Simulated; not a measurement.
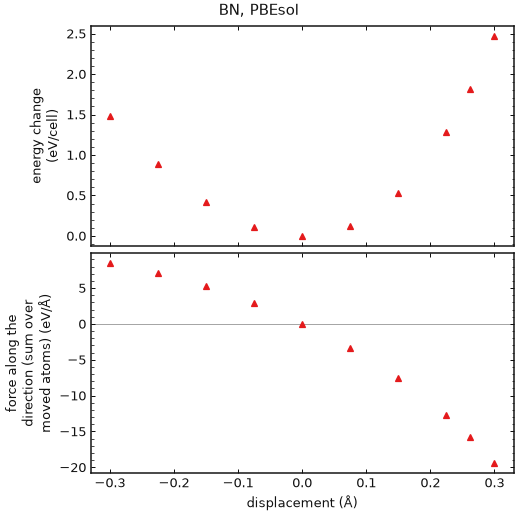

The picture above shows the energy change and force along the direction (sum over moved atoms) against displacement for BN, space group R3m (No. 160).

Structure:
```
CELL_PARAMETERS angstrom
1.25112 0.72234 3.37293
-1.25112 0.72234 3.37293
0.00000 -1.44467 3.37293
ATOMIC_POSITIONS crystal
B 0.99967 0.99967 0.99967
N 0.33276 0.33276 0.33276
```

Method: all atoms of one element of a crystal moved along a line, all else fixed, by plane-wave density functional theory with PAW datasets, free energies less that of the undisturbed cell; scalar-relativistic. Level: PBEsol, no spin polarisation.

- wave cutoff: 420 eV
- k mesh: 12×12×12
- occupations: Gaussian
- smearing width: 0.05 eV
- k shift: (0, 0, 0) (mesh steps)
- start: as given
- moved element: N
- direction: (0.7071, 0.7071, 0) (Cartesian unit vector)

Is the starting structure at a minimum along this coordinate?

Yes: the energy rises on both sides of the starting structure, which is therefore a minimum along this path.

How does the force along the direction (sum over moved atoms) vary with displacement?

It falls from 8.4 eV/Å at displacement −0.3000 Å to −19.5 eV/Å at 0.3000 Å, and changes sign near 0.000 Å.

Limits of the calculation: reference crystal is not relaxed.

Cost: 9 of the runs behind this (PBEsol single point; inputs of 2 atoms) needed 1 to 9.3 s of wall time each (median 9.1 s), on 1 to 2 threads of AMD EPYC 9R45 (Zen 5), where recorded. Some hosts were shared with other jobs. The program was a development build.
